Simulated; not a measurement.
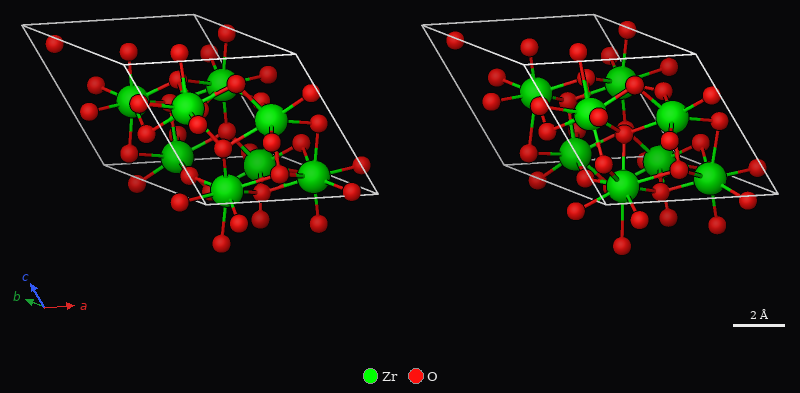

Two geometries of a defect cell of composition Zr8O17 (cell charge −2), drawn at one scale. One is the start of a relaxation, the other its converged end. The picture is a ball-and-stick view of the cell of the calculation (origin shifted), seen from a free direction.

Level of theory: DFT PBE, scalar-relativistic, plane waves, PAW. Settings: plane-wave cutoff 420 eV; k-point mesh 2 × 2 × 2; occupations gaussian; smearing width 0.02 eV; mesh shifted by (0.5, 0.5, 0.5); no spin polarisation; atoms relaxed in a fixed cell; force threshold 0.03 eV/Å; at most 40 steps.

**Which of the two is the end point?**

The right one is the relaxed one. Atoms near the defect were shaken at random by about 0.05 Å in each direction, so part of the fall in energy undoes that. An O atom moves most: 1.43 Å along [0 −1 −1]. Largest moves by element: O 1.43 Å, Zr 0.33 Å. The lattice vectors keep their values. Among the contacts that change: O–Zr 3.387 → 2.047 Å, O–Zr 3.453 → 2.169 Å, O–O 1.461 → 2.723 Å, O–Zr 2.196 → 3.421 Å. New near contacts form, among them: O–Zr (3.24 → 2.21 Å), O–Zr (3.39 → 2.05 Å), O–Zr (3.45 → 2.17 Å). Near contacts open, among them: O–Zr (2.12 → 2.92 Å), O–Zr (2.20 → 3.42 Å). Bond angles that change, for instance: Zr–O–Zr 141.0° → 109.1°, Zr–O–Zr 117.2° → 100.5°, O–Zr–O 101.3° → 116.3°. After 14 accepted moves (16 points after the start) the energy has fallen by 6.226 eV per cell of the calculation. Largest force component: 2.5 eV/Å at the start, 0.0082 eV/Å at the end. The line search rejected the trial steps at points 11, 13 of the run, counted from 0. The forces were under the threshold at step 14 (counted from 0), but the run went on from there.

Limits of the set-up: the periodic images lie only 6.8 Å apart, so the values are limited by the cell's size; the cell is charged, on a uniform background, and energies carry no finite-size correction.

Cost: a run of the PBE relaxation behind this (25 atoms in its input) took 66 s on 8 threads of Arm Neoverse V2, with a peak memory of 1 GiB. Launch command: `dft run input.yaml --threads 8 --pin off --max-ram 16384MiB --backend cpu --events-out ev --progress --plain --runs-dir out`. The host was shared with other jobs. The program was a development build.
